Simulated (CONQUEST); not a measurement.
## Run report: WC, single-point calculation

WC (4 atoms in the cell), computed with Kohn-Sham DFT of a periodic cell, PBEsol, PseudoDojo NC PBEsol, no spin polarisation (CONQUEST 1.3).

The structure derives from an entry of the Crystallography Open Database. It belongs to a series of runs on one base structure; here: atoms moved at random by about 0.05 A.

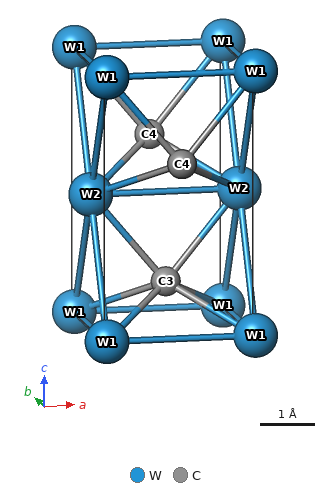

Fig. 1: The structure as given in the input (ball-and-stick view of the cell of the calculation, seen slightly off an axis; atoms are numbered from 1 in the order of the input).

Summary

```tsv
quantity	value
outcome	converged
space group (tolerance 0.01 Å)	Pm (6)
electrons treated	36
free energy	−4453.4687 eV
Fermi energy	−7.469 eV
gap on the k-point mesh	none (metallic)
pressure	4.46 GPa
largest force (length of the vector)	1.101 eV/Å
hardware	1 thread of Intel Xeon (Sapphire Rapids), 32 GiB of memory available, shared host
wall time	2.3 min
peak memory	0.85 GiB
```

Spin–orbit coupling is left out, which matters for W.

Input file
```
IO.Title WC
IO.Coordinates coords.dat
IO.FractionalAtomicCoords T
IO.Iprint 2
IO.Iprint_init 1
General.NumberOfSpecies 2
General.PseudopotentialType hamann
AtomMove.TypeOfRun static
AtomMove.FullStress T
Grid.GridCutoff 120
DM.SolutionMethod diagon
Diag.MPMesh T
Diag.GammaCentred T
Diag.MPMeshX 9
Diag.MPMeshY 9
Diag.MPMeshZ 5
Diag.kT 0.00183747
minE.SCTolerance 1e-6
SC.MaxIters 100
IO.AtomChargeOutput T
%block ChemicalSpeciesLabel
1 183.850 W
2 12.010 C
%endblock
```

Run as:
```bash
OMP_NUM_THREADS=1 Conquest
```

What the program printed
```
Simulation cell dimensions:     5.3604 a0 x     5.4925 a0 x     9.5133 a0

      Atomic coordinates (a0)
         Atom         X         Y         Z  Species
            1    0.1044    0.0204    9.4850        1
            2    0.1044    2.7666    4.7284        1
            3    2.7871    2.6573    1.5122        2
            4    2.7871    5.4035    6.2688        2

         Monkhorst-Pack mesh:   9 x   9 x   5 gamma-centred
        This calculation includes non-local pseudopotentials,
         with a maximum core radius of      7.87260436

    Job title: WC
    Job to be run: static calculation

    Ground state search:
      Support functions represented with PAO basis
      1:1 PAO to SF mapping
      Non-spin-polarised electrons
      Solving for the K matrix using diagonalisation
      Using Fermi-Dirac smearing

    Integration grid size:     32 x   32 x   48

    Integration grid spacing:  0.168 a0 x 0.172 a0 x 0.198 a0

    Number of species:  2
    --------------------------------------------------------
    |   #  mass (au)  Charge (e)  SF Rad (a0)  NSF  Label  |
    --------------------------------------------------------
    |   1    183.850      14.000        8.126   19  W      |
    |   2     12.010       4.000        6.540   13  C      |
    --------------------------------------------------------
          SCF tolerance:                 0.00000100
          SCF iterations:               100

    LibXC version:  6. 2. 2
    Using the GGA functional Perdew, Burke & Ernzerhof SOL
    Using the GGA functional Perdew, Burke & Ernzerhof SOL

           radial cut-off to be used is taken to be max PAO cut-off radius for this species:    7.872604

           greatest ang. mom. for making density from PAOs:  2

           radial cut-off to be used is taken to be max PAO cut-off radius for this species:    6.247137

           greatest ang. mom. for making density from PAOs:  2
    Minimum blocs/proc is      768. Maximum blocs/proc is      768
    set_atom_dens: In set_atomic_density, electrons :      36.000000000000
 matrix_size & matrix_size_padH =           64          64

    Screened ion int: energy:    -113.390621542495 Ha

    new_SC_potl: Starting.  Tolerance:  0.10000E-05

    PulayMixSC: Starting Pulay mixing, A_up =  0.500 A_dn =  0.500
    PulayMixSC: Spin non-polarised calculation.
          Harris-Foulkes Energy            :      -163.761880356522965 Ha
          GroundState Energy (E-(1/2)TS)   :      -163.761936218619098 Ha
          Free Energy (E-TS)               :      -163.761992080715231 Ha
          DFT Total Energy                 :      -163.430141370193269 Ha
          Total number of electrons        :        35.999999999999979
    PulayMixSC: Pulay iteration     1 residual:              0.67283E-02
          Harris-Foulkes Energy            :      -163.711438498189182 Ha
          GroundState Energy (E-(1/2)TS)   :      -163.711535667524259 Ha
          Free Energy (E-TS)               :      -163.711632836859337 Ha
          DFT Total Energy                 :      -163.536743467526264 Ha
          Total number of electrons        :        36.000005860152179
    PulayMixSC: Pulay iteration     2 residual:              0.49363E-02
          Harris-Foulkes Energy            :      -163.661953487310285 Ha
          GroundState Energy (E-(1/2)TS)   :      -163.662062075235497 Ha
          Free Energy (E-TS)               :      -163.662170663160708 Ha
          DFT Total Energy                 :      -163.661557720046744 Ha
          Total number of electrons        :        36.000007447881309
    PulayMixSC: Pulay iteration     3 residual:              0.66979E-03
          Harris-Foulkes Energy            :      -163.661869539607238 Ha
          GroundState Energy (E-(1/2)TS)   :      -163.661979700897831 Ha
          Free Energy (E-TS)               :      -163.662089862188395 Ha
          DFT Total Energy                 :      -163.661443302498867 Ha
          Total number of electrons        :        36.000009996009069
    PulayMixSC: Pulay iteration     4 residual:              0.23222E-03
          Harris-Foulkes Energy            :      -163.661740063653809 Ha
          GroundState Energy (E-(1/2)TS)   :      -163.661849375425788 Ha
          Free Energy (E-TS)               :      -163.661958687197739 Ha
          DFT Total Energy                 :      -163.661735964524723 Ha
          Total number of electrons        :        36.000010725733851
    PulayMixSC: Pulay iteration     5 residual:              0.27697E-04
          Harris-Foulkes Energy            :      -163.661737268262755 Ha
          GroundState Energy (E-(1/2)TS)   :      -163.661846438195937 Ha
          Free Energy (E-TS)               :      -163.661955608129148 Ha
          DFT Total Energy                 :      -163.661737218534682 Ha
          Total number of electrons        :        36.000011959596819
    PulayMixSC: Pulay iteration     6 residual:              0.34383E-05
          Harris-Foulkes Energy            :      -163.661737771380160 Ha
          GroundState Energy (E-(1/2)TS)   :      -163.661846949422426 Ha
          Free Energy (E-TS)               :      -163.661956127464720 Ha
          DFT Total Energy                 :      -163.661737769878300 Ha
          Total number of electrons        :        36.000010388251553
    PulayMixSC: Pulay iteration     7 residual:              0.88350E-06
    PulayMixSC: Reached SCF tolerance of  0.88350E-06 after      7 iterations
      | Number of electrons      =        36.000010
      |* band energy as 2Tr[K.H] =       -41.480208185239107 Ha
      |  screened ion-ion energy =      -113.390621542495055 Ha
      |  Ha correction           =         0.883219056594475 Ha
      |  XC correction           =        -9.674116316711297 Ha
      | GS Energy as E-(1/2)TS   =      -163.661846949422426 Ha
      | Free Energy as E-TS      =      -163.661956127464720 Ha
      |* Harris-Foulkes energy   =      -163.661737771380160 Ha
      |* DFT total energy        =      -163.661737769878300 Ha
      |  estimated accuracy      =        -0.000000001501860 Ha

    force: Forces on atoms (Ha/a0)
    force:  Atom   X              Y              Z
    force:     1   0.0004759050  -0.0195622102  -0.0087073010
    force:     2   0.0004759050  -0.0195622102  -0.0087073010
    force:     3  -0.0004653083   0.0195590453   0.0087106628
    force:     4  -0.0004653083   0.0195590453   0.0087106628

    force: Maximum force :        0.01956221(Ha/a0) on atom         1 in y direction
    force: Force Residual:        0.02141696 Ha/a0
    force: Total stress:         -4.80315018     0.08272467    -0.02365847 GPa
                             0.08272467    -5.68459277    -2.87137347
                            -0.02365847    -2.87137347    -2.89093067
    force: Average pressure:      4.45955787 GPa

    force: Finished force
    get_E_and_F: Change in energy during last step of electronic optimisation: -0.50312E-06

    BIBLIOGRAPHY: Please consider citing the following references in the conquest.bib file

    CONQUEST:         Bowler2002pt, Miyazaki2004, Nakata2020
    Basis:            Bowler2019
    DM:               Bowler:2006xr
    Pseudopotentials: Hamann2013, Bowler2019
    XC references from LibXC:
```

File coords.dat
```
    5.3603971251     0.0000000000     0.0000000000
    0.0000000000     5.4924889812     0.0000000000
    0.0000000000     0.0000000000     9.5132699751
4
  0.0194740000   0.0037055000   0.9970275000 1 T T T
  0.0194740000   0.5037055000   0.4970275000 1 T T T
  0.5199400000   0.4838035000   0.1589555000 2 T T T
  0.5199400000   0.9838035000   0.6589555000 2 T T T
```

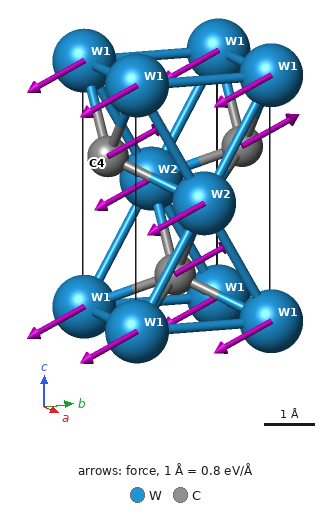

Fig. 2: Forces on the atoms as pink arrows (ball-and-stick view of the cell of the calculation, seen slightly off an axis; atoms are numbered from 1 in the order of the input). The largest act on W1, W2 (1.10 eV/Å); C3, C4 (1.10 eV/Å). The geometry is not a stationary point of this energy.

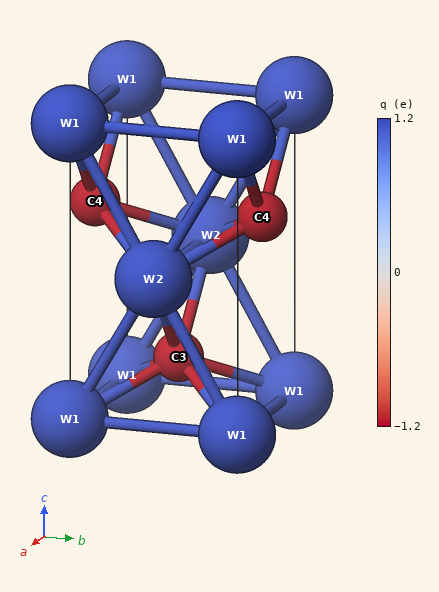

Fig. 3: Mulliken charges, as the colour of each atom (ball-and-stick view of the cell of the calculation, seen slightly off an axis; atoms are numbered from 1 in the order of the input). By element: W +1.14 and C −1.14 e.
